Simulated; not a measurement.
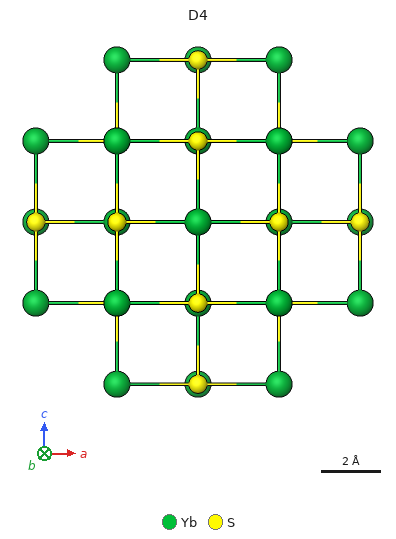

A crystal of YbS (set up in Fm-3m), relaxed (cell and atoms) with several dispersion corrections. The picture shows the result with D4. Style: ball-and-stick. Shown: the conventional cell (4 times the calculation's cell), along the b axis. Lengths and directions refer to the drawn axes.

Computed with an electronic-structure code: PBE, built-in PAW. Settings: plane-wave cutoff 420 eV; k-point mesh 8 × 8 × 8; occupations fermi-dirac; smearing width 0.05 eV; collinear spin; cell and atoms relaxed; force threshold 0.01 eV/Å.

```json
{"dispersion correction": "D3(BJ)", "volume (Å³/atom)": "?", "a (Å)": "?"}
{"dispersion correction": "D4", "volume (Å³/atom)": "20.843", "a (Å)": "5.504"}
{"dispersion correction": "D3(BJ)-ATM", "volume (Å³/atom)": "20.832", "a (Å)": "5.503"}
{"dispersion correction": "none", "volume (Å³/atom)": "21.753", "a (Å)": "5.583"}
```

Q: Estimate the missing row from the others, and compare with the calculation.

A: With D3(BJ) the volume is the smallest of the series, below D3(BJ)-ATM (20.832). The calculation gives 20.705 Å³/atom (a = 5.492 Å). In order of volume: D3(BJ) < D3(BJ)-ATM < D4 < none; the spread is 5.1 %.

Each member starts from this one structure; whether another phase lies lower wasn't checked.

Limits of the set-up: 4f states are treated without a Hubbard U.

Timing: 4 timed runs behind this (inputs of 2 atoms) took 11 to 15 s of wall time each, on 2 threads of Intel Xeon Platinum 8488C (Sapphire Rapids). For example: PBE+D3(BJ) cell relaxation, 11 s; PBE cell relaxation, 11 s; PBE+D4 cell relaxation, 15 s. This isn't a like-for-like benchmark. The hosts were shared, and the program was a development build.
